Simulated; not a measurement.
# Single-point calculation of InAs

InAs (I-4m2, 2 atoms in the cell), computed with DFT PBEsol, scalar-relativistic, plane waves, PAW, no spin polarisation.

The structure derives from an entry of the Crystallography Open Database. It belongs to a series of runs on one base structure; here: strain +0.000 along x and y, +0.015 along z, atoms carried along.

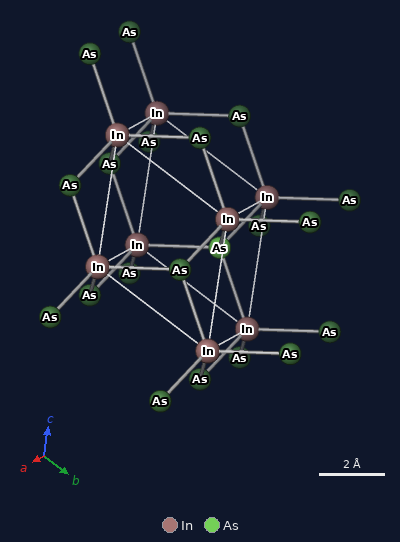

Figure 1. The input geometry (ball-and-stick view of the reduced cell, seen slightly off an axis; neighbours outside the cell are drawn fainter). An atom can appear more than once, as a periodic image. Near neighbours in the periodic cell (some may lie outside the picture): In has 4 As at 2.65 Å; As has 4 In at 2.65 Å.

**Results in brief**

```json
{"quantity": "outcome", "value": "converged"}
{"quantity": "space group (tolerance 0.01 Å)", "value": "I-4m2 (119)"}
{"quantity": "electrons treated", "value": "28"}
{"quantity": "free energy", "value": "−10338.8258 eV"}
{"quantity": "Fermi energy", "value": "7.422 eV"}
{"quantity": "gap on the k-point mesh", "value": "none (metallic)"}
{"quantity": "pressure", "value": "−0.82 GPa"}
{"quantity": "largest force (length of the vector)", "value": "under 0.001 eV/Å"}
{"quantity": "hardware", "value": "2 threads of Oxide Virtual Turin-like (Zen 5), 32 GiB of memory available, shared host"}
{"quantity": "wall time", "value": "16 s (CPU time 31 s)"}
{"quantity": "peak memory", "value": "0.79 GiB"}
```

**Input file**
```yaml
crystal:
  lattice:
    - [0.0, 3.0437329616, 3.089388956]
    - [3.0437329616, 0.0, 3.089388956]
    - [3.0437329616, 3.0437329616, 0.0]
  atoms:
    - { symbol: In, position: [0.0, 0.0, 0.0] }
    - { symbol: As, position: [0.75, 0.75, 0.75] }
basis:
  ecutwfc: 420
kpoints:
  mp_grid: { grid: [18, 18, 18] }
hamiltonian:
  xc: pbesol
scf:
  occupations: { method: gaussian, width: 0.15 }
output:
  forces: true
  stress: true
  eigenvalues: true
  write_density: true
  write_potential: true
  elf: true
  volumetric_format: npy
```

Launch command:
```bash
dft run input.yaml --threads 2 --pin off --max-ram 5120MiB --backend cpu --events-out ev --progress --plain --runs-dir out
```

**Log**
```
Engine: dft, x86_64-unknown-linux-gnu
Pseudopotentials: kind: paw
Pseudopotential: In, paw, valence charge 13, recommended cutoff 420 eV (normal), In.paw
Pseudopotential: As, paw, valence charge 15, recommended cutoff 420 eV (normal), As.paw
Functional definition: PBEsol
  exchange = pbesol_x
  correlation = pbesol_c
Crystal: 2 atoms, lattice volume = 57.242 Å³
Basis set: ecut = 420 eV, 1107 PW (Γ), exchange–correlation on 60×60×60 points (8 copies of the dense FFT grid, shifted against one another)
Bands: 18, of which v1, the nominal top of the filled ones, is band 14 counted from 1 (13 counted from 0)
Symmetry: 8 space group operations
Space group: I-4m2 (ITA 119), of the structure as read, at distance tolerance 3.9e-5 Å
k-points: 480 of 5832 (time reversal used)
Non-local potential: In, projectors of the file, l = 0: 2, l = 1: 2, l = 2: 2, l = 3: 2
Non-local potential: As, projectors of the file, l = 0: 2, l = 1: 2, l = 2: 3, l = 3: 1
PAW form: soft (Blöchl's): semilocal exchange-correlation on the pseudo side does not see the compensation charge
PAW frozen core: In, regenerated for the run's functional, and the local potential with it (the file was generated under x = pbe(κ = 0.804, μ = 0.2195149727645171), c = pbe(β = 0.06672455060314922))
PAW frozen core: As, regenerated for the run's functional, and the local potential with it (the file was generated under x = pbe(κ = 0.804, μ = 0.2195149727645171), c = pbe(β = 0.06672455060314922))
PAW one-centre angular grid: In, 590 points (default); XC on 64 Gauss nodes
PAW one-centre angular grid: As, 590 points (default); XC on 64 Gauss nodes
Initial density: superposition of atomic densities (neutral atoms: chi_scale 0, normalization atom), corrected by the library's trained network
Initial wavefunctions: pseudopotential atomic-orbital guess
Functional: x = pbesol(κ = 0.804, μ = 0.12345679012345678), c = pbesol(β = 0.046)
SCF iter   1: F=—  HF=-10338.833484 eV  |F-HF|=—  |Δ(HF+E_count)|=         —  Δρ=4.48e-3  dr2=2.03e-2  ethr=1.77e-3  ⟨swp⟩=5.1  Hψ=40856  notcnv=0
preconditioner: auto → none  [insulator: Δε(μ)=0.393 eV  Ē_g=14.473 eV  σ=0.150 eV  W_gap=0.90  n_scr=14 (ndim 8)  ℏωp=20.8 eV  f_vac=0.115  D(μ)=0.01/eV (n_scr^D=0)  ε∞_Penn≈3.1]
SCF iter   2: F=—  HF=-10338.825894 eV  |F-HF|=—  |Δ(HF+E_count)|=   7.59e-3  Δρ=1.48e-3  dr2=1.14e-3  ethr=7.26e-5  ⟨swp⟩=2.0  Hψ=14286  notcnv=0
SCF iter   3: F=—  HF=-10338.825708 eV  |F-HF|=—  |Δ(HF+E_count)|=   1.86e-4  Δρ=4.94e-4  dr2=1.60e-4  ethr=4.08e-6  ⟨swp⟩=2.0  Hψ=15358  notcnv=0
SCF iter   4: F=—  HF=-10338.825741 eV  |F-HF|=—  |Δ(HF+E_count)|=   3.37e-5  Δρ=2.08e-4  dr2=1.65e-5  ethr=5.71e-7  ⟨swp⟩=2.0  Hψ=10463  notcnv=0
SCF iter   5: F=—  HF=-10338.825756 eV  |F-HF|=—  |Δ(HF+E_count)|=   1.46e-5  Δρ=1.90e-5  dr2=1.35e-7  ethr=5.88e-8  ⟨swp⟩=2.0  Hψ=10425  notcnv=0
SCF iter   6: F=-10338.825756 eV  HF=-10338.825756 eV  |F-HF|=5.47e-8  |Δ(HF+E_count)|=   5.76e-8  Δρ=9.63e-6  dr2=3.42e-8  ethr=3.57e-10  ⟨swp⟩=9.5  Hψ=63829  notcnv=0
SCF 1 converged in 6 iterations: F = -10338.825756 eV  dr2 = 3.42e-8
  greatest PAW one-centre occupation: 0.999 electrons in one spin orbital (limit 2), on the As atom at site 1 (counted from 0), in its partial waves of l = 2
```

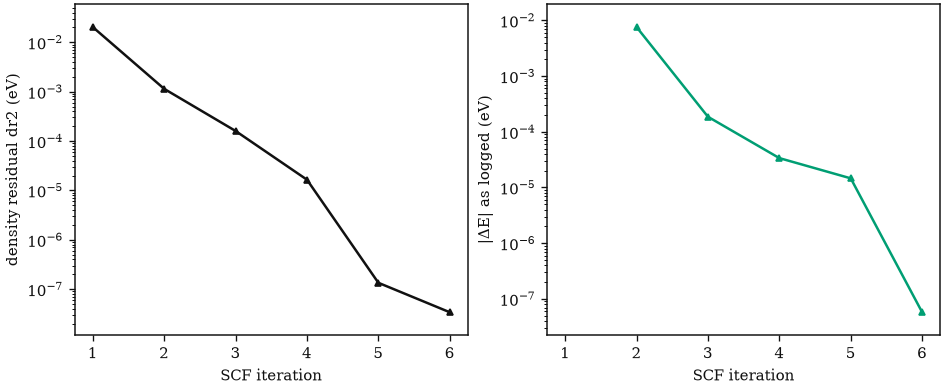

Figure 2. Convergence of the self-consistent field: density residual dr2 and size of the energy change against the SCF iteration. The residual falls at every step.

```
SCF converged after 6 iterations
Free energy (F): -10338.825756 eV
Harris-Foulkes:  -10338.825756 eV  (|F-HF|=5.47e-8)
Internal energy: -10338.825660 eV  (E = F + TS)
E sigma→0 (E₀):  -10338.825708 eV
Entropy (-TS):   -0.000096 eV (-0.048 meV/atom)
Fermi energy:    7.421538 eV
--- Per-component energies (eV) ---
  E_band       = -326.743246
  E_kinetic    = 346.251928
  E_local      = -3324.224169  (includes V_loc(G=0)·N_el)
  E_nonlocal   = -299.803780
  E_hartree    = 1601.093699
  E_xc         = -291.620494
  E_vxc        = -178.464599  (∫ρ·V_xc dr)
  E_paw        = -5877.621450  (= ΣΔE_a)
  E_vpaw       = -72.679550  (= ΣTr[D̂ρ^β])
  E_aug_tail   = 0.000034  (compensation charges beyond the density's cutoff)
  E_ewald      = -2494.103759
  E_core_change = 1.202331  (= ΣΔE_core)
  E_smearing   = -0.000096  (= −TS)
  E_closure    = 0.000000  (closes the sum)
  Σ components = -10338.825756   (vs F -10338.825756, Δ=0.00e0)
--- Forces (eV/Å), atoms counted from 1 ---
  atom   1  In    -0.00000000     0.00000000     0.00000000
  atom   2  As     0.00000000    -0.00000000     0.00000000
  max |Σ_I F_I| component: 9.71e-17 eV/Å
--- Stress (GPa, compression-positive) ---
       -0.640397      -0.000000       0.000000
       -0.000000      -0.640397       0.000000
        0.000000       0.000000      -1.174877
  P = ⅓ Tr σ = -0.8186 GPa (-8.186 kbar)
--- Band table (eV; the first three rows and the last of 480) ---
  k-point 0: bands = ["-27.7289", "-27.7289", "-27.7272", "-27.7223", "-27.7203", "-7.0221", "-7.0173", "-7.0173", "-6.9054", "-6.9038", "-4.4215", "6.7856", "7.2015", "7.2737", "7.2737", "11.0931", "11.0931", "11.1229"]
  k-point 1: bands = ["-27.7289", "-27.7289", "-27.7272", "-27.7223", "-27.7203", "-7.0237", "-7.0183", "-7.0162", "-6.9055", "-6.9038", "-4.3909", "6.2523", "7.1839", "7.2348", "7.6817", "11.0910", "11.1534", "11.1786"]
  k-point 2: bands = ["-27.7289", "-27.7289", "-27.7272", "-27.7223", "-27.7203", "-7.0335", "-7.0160", "-7.0131", "-6.9056", "-6.9038", "-4.3004", "5.4939", "7.0739", "7.1292", "8.1143", "11.1557", "11.3154", "11.3379"]
  k-point 479: bands = ["-27.7285", "-27.7285", "-27.7276", "-27.7224", "-27.7199", "-7.1840", "-6.9451", "-6.9451", "-6.9360", "-6.8866", "-2.5675", "1.4711", "5.0797", "5.0797", "8.8001", "9.3182", "16.0183", "16.2298"]
```

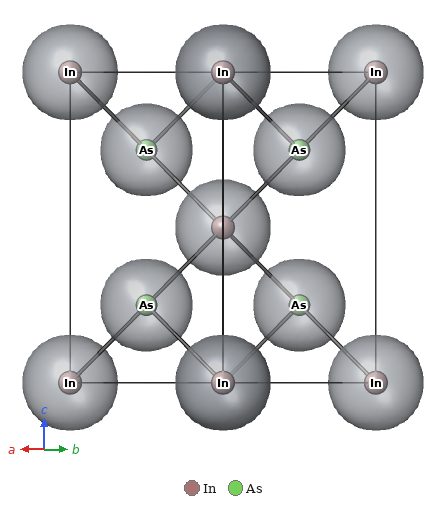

Figure 3. Isosurface of the valence charge density (pseudo) at 0.6 e/Å³ (grey), seen along [110]. Sticks mark near contacts. The outline is the cell set on symmetry axes. At this value the density breaks into separate islands; it holds about 75 % of the electrons treated as valence (semicore included). It is pinched off along the In–As (2.65 Å) contacts. On the grid the lowest density along these lines, outside the cores, is 0.39 e/Å³ (In–As, 2.65 Å). The plotted fields are those of the smooth pseudo-waves, so they aren't physical inside the PAW spheres.

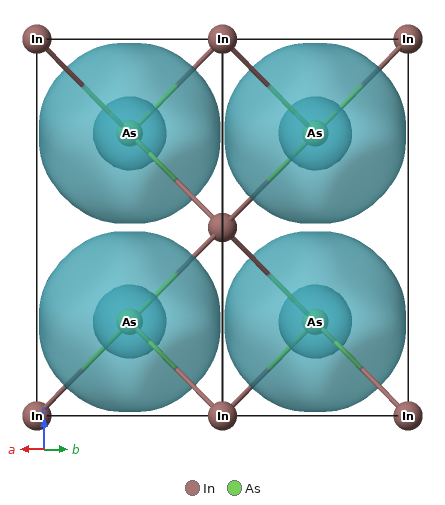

Figure 4. Isosurface of the ELF at 0.5 (cyan), seen along [110]. Core shells and regions of very low density are left out. Sticks mark near contacts. The outline is the cell set on symmetry axes. Profiles from the grid: In–As (2.65 Å): the ELF peaks at about 0.75 between the atoms (localised, shared-pair bonding).
